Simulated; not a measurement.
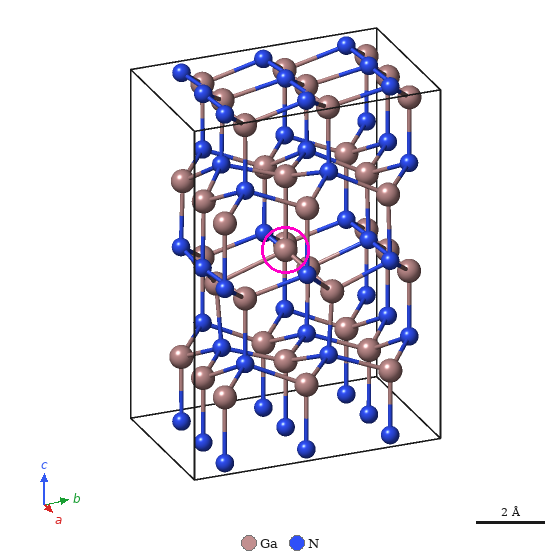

An orthographic ball-and-stick view of the structure, slightly off an axis. The wireframe shows the supercell. The host is GaN, in a cell of 72 sites, and the cell is neutral. A ring marks the defect's site.

Question: What defect is present?

Answer: Gallium on a nitrogen site (an antisite). It is bonded to four Ga in a distorted tetrahedral arrangement at about 2.2 to 2.3 Å.

The atoms were relaxed in the host's cell with DFT PBE, scalar-relativistic, plane waves, PAW.

Cost: the PBE relaxation behind this (72 atoms in its input) took 2.7 min on 4 threads of Arm Neoverse V2, with a peak memory of 1.3 GiB. The machine was shared, and the program was a development build.
